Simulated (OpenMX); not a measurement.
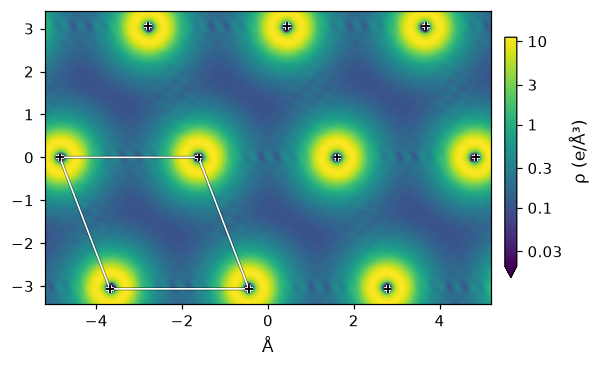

The valence electron density on a plane through atoms (crosses mark nuclei in the plane).

These are results of OpenMX, Kohn-Sham DFT of a periodic cell, PBE, OpenMX 2013 PBE set, not measurements.

Candidates:
A. HgTe, a = 6.60 Å, b = 6.60 Å, c = 6.60 Å, α = 90.00°, β = 90.00°, γ = 90.00°. Space group F-43m; computed pressure about 3 GPa in this cell.
B. MoPt, a = 2.82 Å, b = 2.82 Å, c = 4.53 Å, α = 90.00°, β = 90.00°, γ = 120.00°. Space group P-6m2; a structure from a database of computed crystals, not necessarily the ambient phase.
C. Sb, a = 3.15 Å, b = 3.23 Å, c = 3.28 Å, α = 110.94°, β = 108.98°, γ = 106.94°. Space group P-1; a structure from a database of computed crystals, not necessarily the ambient phase; changed on purpose from its base cell (cell strained at random at fixed volume); computed pressure about 5 GPa in this cell.

Which system is this?

Answer. Candidate C: Sb on the (100) plane of the conventional cell, which holds Sb. Sb–Sb (3.23 Å): ρ at the midpoint is about 0.28 e/Å³. Sb–Sb (3.28 Å): ρ at the midpoint is about 0.19 e/Å³.

Wall times: PBE single point, 49 s; PBE band structure (2 runs, 2 atoms), 1.7 to 1.8 min each. They ran on one thread of various AMD EPYC and Arm Neoverse processors. Launch command of the longest: `openmx MoPt.dat -nt 1 > MoPt.std`. The times give a sense of scale, and aren't a controlled comparison. The hosts were shared with other jobs.
